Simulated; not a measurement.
System: rocksalt CsCl, space group Fm-3m, 2 atoms in the primitive cell. The cell is scaled uniformly. LDA, all-electron LAPW, no spin polarisation, no spin-orbit coupling, 6×6×6 k mesh, Fermi-Dirac smearing of 0.02 eV.

At a = 7.020 Å the direct gap is 4.49 eV (Γ).

How does this gap move from a = 6.877 Å to a = 7.158 Å?

Answer. Γ falls by 0.35 eV. A straight line against ln V has a slope of −2.9 eV at Γ.

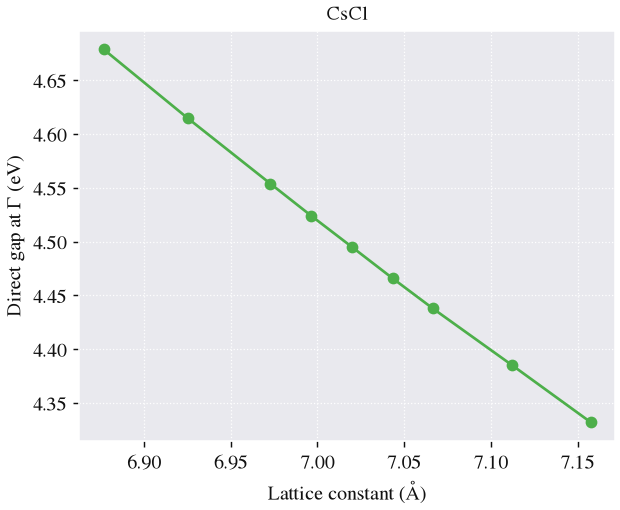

Direct gap at Γ.

```csv
cell,Γ (eV),pressure (GPa)
a = 6.877 Å,4.68,−1.0
a = 6.925 Å,4.62,−1.3
a = 6.973 Å,4.55,−1.5
a = 6.997 Å,4.52,−1.6
a = 7.020 Å,4.49,−1.7
a = 7.043 Å,4.47,−1.8
a = 7.066 Å,4.44,−1.9
a = 7.112 Å,4.38,−2.0
a = 7.158 Å,4.33,−2.2
```

The smallest gap over all k points computed is 4.61, 4.57, 4.53, 4.50, 4.48, 4.45, 4.43, 4.38 and 4.33 eV in turn; it lies up to 0.07 eV under the lowest value plotted. Spin-orbit coupling is left out, which matters for Cs. LDA, GGA and most meta-GGA functionals understate gaps. The usual form of CsCl is CsCl-type.

Timing: 9 timed runs behind this (inputs of 2 atoms) took 4 to 11 s of wall time each (median 6.3 s), on one thread of Arm Neoverse V1 or Intel Xeon Platinum 8488C (Sapphire Rapids). The hosts were shared, so the times are rough. The program was a development build.
